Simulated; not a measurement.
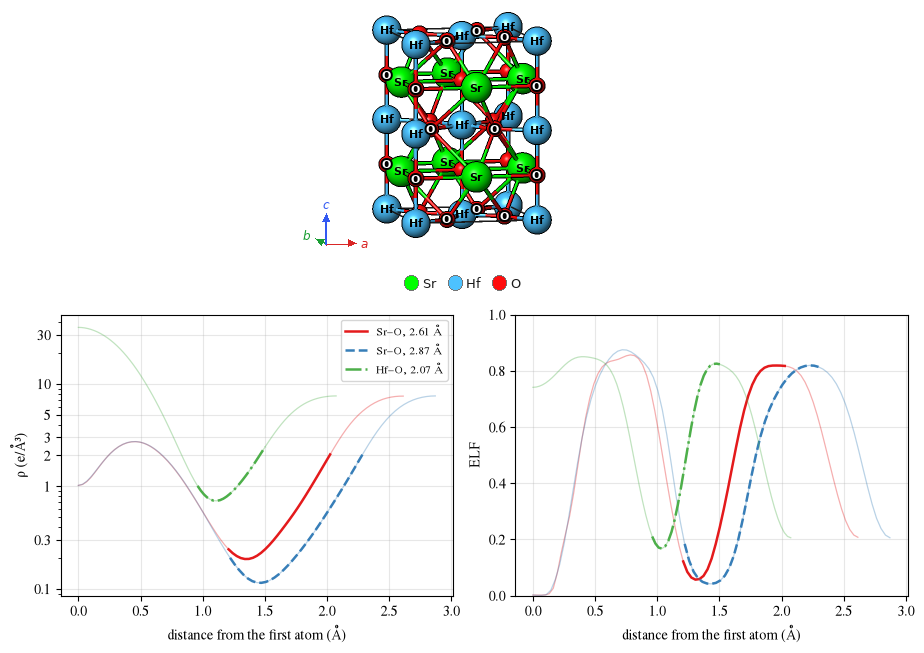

Figure. SrHfO3. Valence charge density (pseudo) and electron localisation function along straight lines between neighbouring atoms. Thin, pale parts lie inside the atomic spheres. The structure is drawn too.

Space group I4/mcm; a structure from a database of computed crystals, not necessarily the ambient phase; started from the database structure prototype, which need not be the ambient phase.

Theory: DFT, r2SCAN, plane waves, PAW.

In a PAW calculation such maps are meaningful between the atoms, not at the nuclei.

```
Sr Hf O
1.0
     5.74256    0.00000    0.00000
     0.00000    5.74256    0.00000
     0.00000    0.00000    8.29419
Sr Hf O
4 4 12
Cartesian
  2.8713 0.0000 2.0735
  0.0000 2.8713 6.2206
  0.0000 2.8713 2.0735
  2.8713 0.0000 6.2206
  0.0000 0.0000 4.1471
  2.8713 2.8713 0.0000
  0.0000 0.0000 0.0000
  2.8713 2.8713 4.1471
  1.1247 3.9960 0.0000
  3.9960 1.1247 4.1471
  1.7466 1.1247 0.0000
  4.6179 3.9960 4.1471
  1.1247 1.7466 4.1471
  3.9960 4.6179 0.0000
  4.6179 1.7466 0.0000
  1.7466 4.6179 4.1471
  0.0000 0.0000 6.2206
  2.8713 2.8713 2.0735
  0.0000 0.0000 2.0735
  2.8713 2.8713 6.2206
```

Question: What can be read from the curves?

Answer: Sr–O (2.61 Å): the density is about 0.2 e/Å³ at the midpoint; the ELF is about 0.05 at the midpoint; an ionic contact with no shared pair.
Sr–O (2.87 Å): the density is about 0.12 e/Å³ at the midpoint; the ELF is about 0.05 at the midpoint (a closed-shell, largely ionic contact).
Hf–O (2.07 Å): the density is about 0.78 e/Å³ at the midpoint; the ELF peaks at about 0.85 in the valence shell of O, 0.6 Å from its nucleus, and drops to about 0.15 between the two atoms: no shared electron pair shows on this line.

The r2SCAN relaxation behind this (10 atoms in its input) took 1.9 min (wall time) on 4 threads of Intel Xeon at 2.5 GHz (Skylake/Cascade Lake), with a peak memory of 1.1 GiB. Launch command: `dft run input.yaml --threads 4 --pin off --max-ram 6451MiB --backend cpu --events-out ev --progress --plain --runs-dir out`. The host was shared, and the program was a development build.
